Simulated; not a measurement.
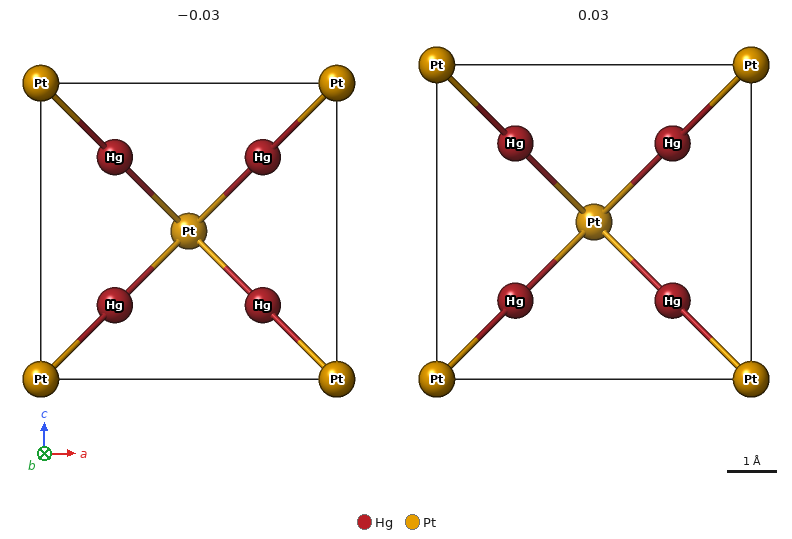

A crystal of Hg₄Pt (set up in Im-3m), under equal strain along all axes (cell held, atoms fixed by symmetry), with energies (extrapolated to zero smearing) counted from the relaxed crystal, which is the row at zero. The picture shows the first and the last member. The picture is a ball-and-stick view of the cell of the calculation, seen along the b axis.

Computed with an electronic-structure code: DFT PBEsol, scalar-relativistic, plane waves, PAW. (plane-wave cutoff 420 eV; k-point mesh 6 × 6 × 6; occupations gaussian; smearing width 0.1 eV; no spin polarisation)

```tsv
strain	energy (meV/atom)	a (Å)
−0.03	57.23	6.042
−0.02	?	?
−0.01	5.56	6.167
0.0	0.00	6.229
0.01	5.61	6.291
0.02	20.83	6.353
0.03	44.30	6.416
```

Fill in the missing row.

Answer. A parabola through three neighbouring rows (−0.03, −0.01, 0.0) gives, with Lagrange weights, (0.3333)(57.23) + (1.0000)(5.56) + (−0.3333)(0.00) = 24.63 meV/atom. The calculation gives 24.00 meV/atom (a = 6.104 Å). The estimate is 0.63 meV/atom too high. From the first member to the last: Hg–Pt 2.616 → 2.778 Å.

The whole series:

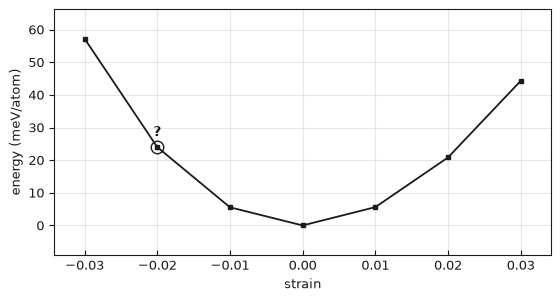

Each member starts from this one structure; whether another phase lies lower wasn't checked.

Run times: 7 of the runs behind this (PBEsol single point; inputs of 10 atoms) took 23 to 36 s of wall time each (median 30 s), on one thread of Intel Xeon Platinum 8488C (Sapphire Rapids). Launch command: `dft run input.yaml --threads 1 --pin off --max-ram 2560MiB --backend cpu --events-out ev --progress --plain --runs-dir out`. The hosts were shared, so the times are rough. The program was a development build.
